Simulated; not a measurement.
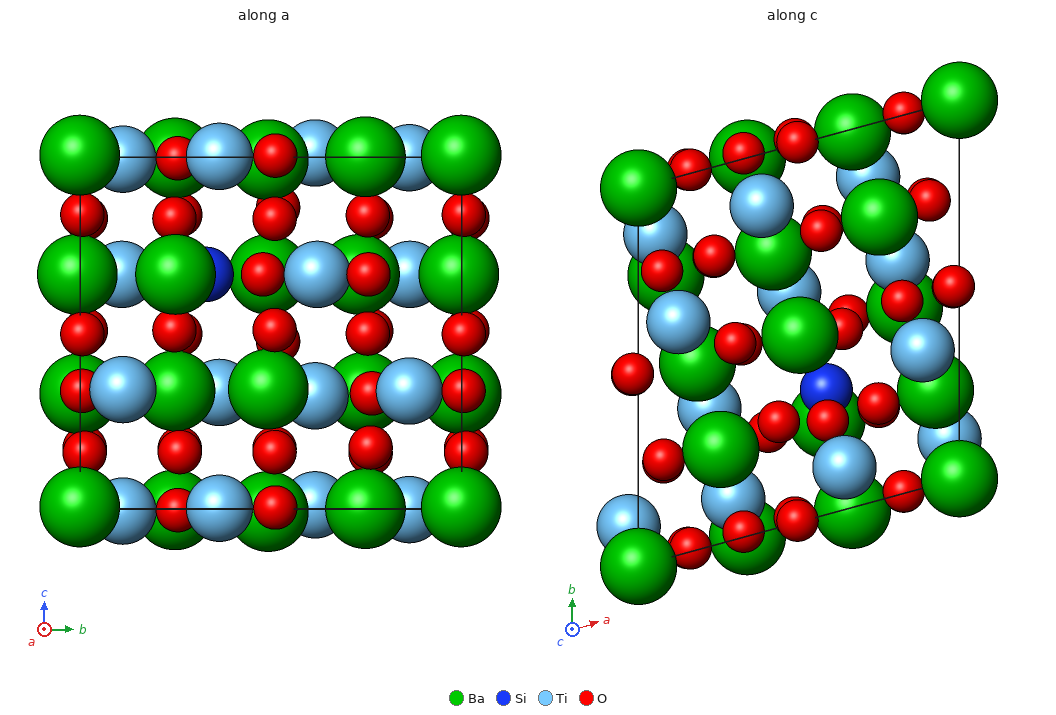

Drawn in the spheres-only manner and seen along the a axis and along the c axis. The edges of the simulation cell are marked.

Ba12Ti11SiO36, space group Cm (No. 8), a = 9.86 Å, b = 9.86 Å, c = 9.97 Å, α = 81.48°, β = 60.39°, γ = 72.55°.

The calculation used DFT PBE, scalar-relativistic, plane waves, PAW, with 420 eV cutoff, k-point mesh 2×2×2, Gaussian smearing of 0.02 eV, no spin polarisation.

> Classify it as metallic or gapped, with the value.

A semiconductor at this level, with a gap of 2.47 eV on the k-mesh (the true edges may lie between mesh points, so the gap can be somewhat smaller).

The structure comes from a structure listed in the Materials Project, repeated into a supercell with a point defect put in. The atoms were relaxed in a fixed cell with the program, DFT PBE, scalar-relativistic, plane waves, PAW.

The PBE relaxation behind this (60 atoms in its input) needed 7.4 min of wall time on 8 threads of Arm Neoverse N1, with a peak memory of 6.6 GiB. The host was shared, and the program was a development build.
